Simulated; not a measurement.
System: HfS2 (slab).

```xyz
6
Lattice="3.6184 0.0000 0.0000 -1.8092 3.1336 0.0000 0.0000 0.0000 23.3216" Properties=species:S:1:pos:R:3 pbc="T T T"
S     1.8092    1.0445    4.4999
Hf    0.0000    0.0000    5.9552
S     0.0000    2.0891    7.4067
S     1.2061    1.0445   10.3989
Hf    3.0153    0.0000   11.8504
S    -0.6031    2.0891   13.3054
```

A point of a scan over the structure, not its minimum; PAW files of the earlier set (soft_1).

These are results of DFT PBE+D3(BJ), scalar-relativistic, plane waves, PAW, not measurements.

Question: Predict the valence pseudo-density and electron localisation function between the atoms.

Answer: Hf–S (2.54 Å): ρ at the midpoint is about 0.46 e/Å³; the ELF peaks at about 0.85 in the valence shell of S, 0.8 Å from its nucleus, and is about 0.40 at the midpoint.

Question: Does the calculation make it a metal, or give it a gap?

Answer: It is gapped, with a Kohn–Sham gap of 1.1 eV on the k-point mesh (the band edges may lie off the mesh, which would make the gap smaller).

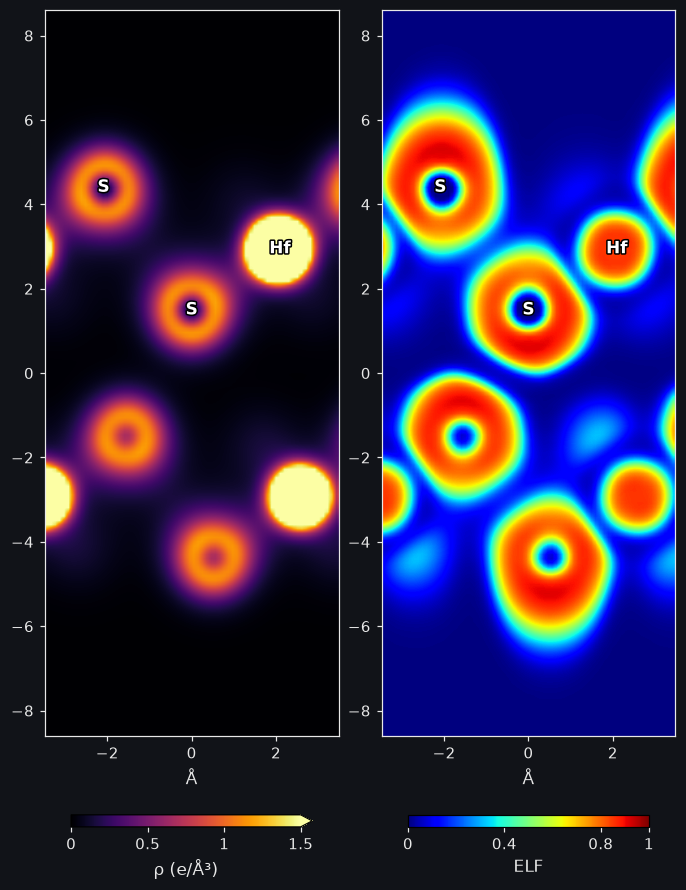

Computed valence pseudo-density and electron localisation function on the (110) plane of the calculation cell, a cut from vacuum to vacuum, in this order. Atoms just off the plane (S, 0.3 Å away and Hf, 0.3 Å away) can leave unmarked features too.

The density is the valence pseudo-density of a PAW calculation; it isn't the true density close to the nuclei.

Run time: a run of the PBE+D3(BJ) relaxation behind this (6 atoms in its input) took 5 min of wall time on one thread of Arm Neoverse V1, with a peak memory of 0.66 GiB. Command: `dft run input.yaml --threads 1 --pin off --max-ram 3072MiB --backend cpu --events-out ev --progress --plain --runs-dir out`. The host was shared with other jobs. The program was a development build.
